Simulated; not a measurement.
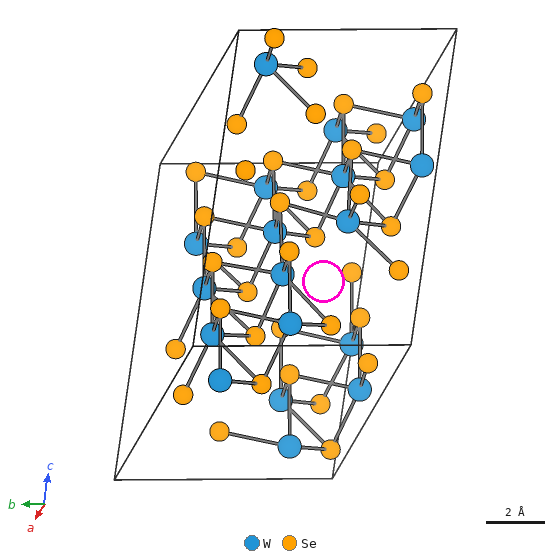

Ball-and-stick representation of a periodic structure, projected from a general direction. Lines trace the edges of the supercell. The host is WSe$_{2}$, in a cell of 48 sites, and the cell is neutral. A ring marks the defect's site.

**Spot the defect.**

A selenium vacancy. Around the empty site lie three W at about 2.5 Å.

The atoms were relaxed in the host's cell with DFT PBE+D3(BJ), scalar-relativistic, plane waves, PAW.

Timing: the PBE+D3(BJ) relaxation behind this (47 atoms in its input) took 17 min (wall time) on 4 threads of Arm Neoverse V1, with a peak memory of 7.1 GiB. The machine was shared with other jobs. The program was a development build.
